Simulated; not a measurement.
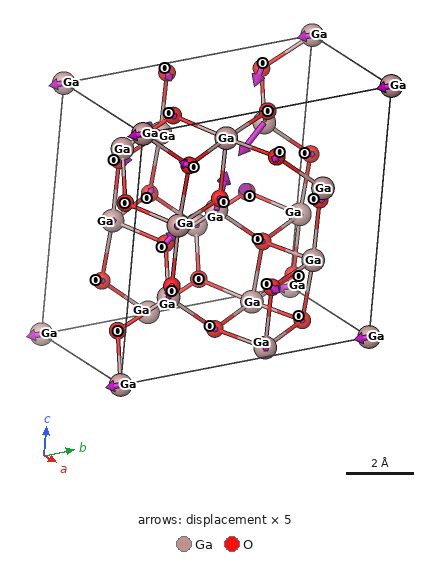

This is a relaxation of a defect cell of composition Ga₁₆O₂₃. The starting structure is drawn; purple arrows show the displacements, 5 times their true length.

The picture is a ball-and-stick view of the cell of the calculation (origin shifted), seen slightly off an axis.

Case: O vacancy (site i), charge +0, atoms relaxed at the host's cell.

The calculation used an electronic-structure code, DFT PBEsol, scalar-relativistic, plane waves, PAW. Settings: plane-wave cutoff 420 eV; k-point mesh 2 × 2 × 2; occupations gaussian; smearing width 0.01 eV; mesh shifted by (0.5, 0.5, 0.5); no spin polarisation; atoms relaxed in a fixed cell; force threshold 0.025 eV/Å; at most 45 steps.

> What happened in the run?

The largest moves, 0.26 Å, are those of Ga atoms. By element the largest moves are Ga 0.26 Å, O 0.13 Å. The lattice vectors keep their values. Some distances before and after: Ga–Ga 3.047 → 2.547 Å, Ga–O 2.017 → 1.924 Å, Ga–O 1.842 → 1.911 Å, Ga–O 1.873 → 1.937 Å. Among the angles between lasting bonds that change: O–Ga–O 107.1° → 99.0°, O–Ga–O 105.9° → 98.0°, Ga–O–Ga 111.6° → 119.0°. After 5 accepted moves (6 points after the start) the energy has fallen by 0.682 eV per cell of the calculation. The largest force component goes from 2 to 0.0098 eV/Å. The line search rejected the trial step at point 4 of the run, counted from 0.

Limits of the set-up: the periodic images lie only 7.5 Å apart, so the values are limited by the cell's size.

Time and hardware: the PBEsol relaxation behind this (39 atoms in its input) took 3.5 min (wall time) on 4 threads of Intel Xeon at 2.5 GHz (Skylake/Cascade Lake), with a peak memory of 1.9 GiB. Launch command: `dft run input.yaml --threads 4 --pin off --max-ram 10240MiB --backend cpu --events-out ev --progress --plain --runs-dir out`. The machine was shared with other jobs. The program was a development build.
